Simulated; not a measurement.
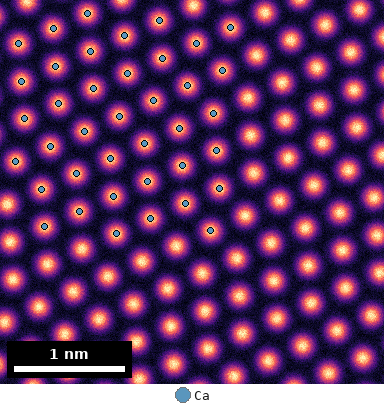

Dark-field STEM-like image of Ca (P6_3/mmc, No. 194) along [100]. Simulation: incoherent imaging, intensity Z^1.6 per atom, probe width 1.30 Å, thin sample. The display is stretched by a gamma of 0.65; percentages refer to the linear signal. Shot noise was added. Structure: the end point of a relaxation with DFT r2SCAN, scalar-relativistic, plane waves, PAW.

Coloured dots in one corner mark the columns of the model.

What can be read from this image?

Answer. The columns repeat on a rectangular net of 3.41 × 12.90 Å (plane group p2mg). All columns are alike (Ca). The shortest distance between visible columns is 3.41 Å in projection. Along the beam the structure repeats every 3.94 Å (by the cell; the image doesn't show it).

Cost: the r2SCAN cell relaxation behind this (4 atoms in its input) needed 94 s of wall time on one thread (processor not recorded). The program was a development build.
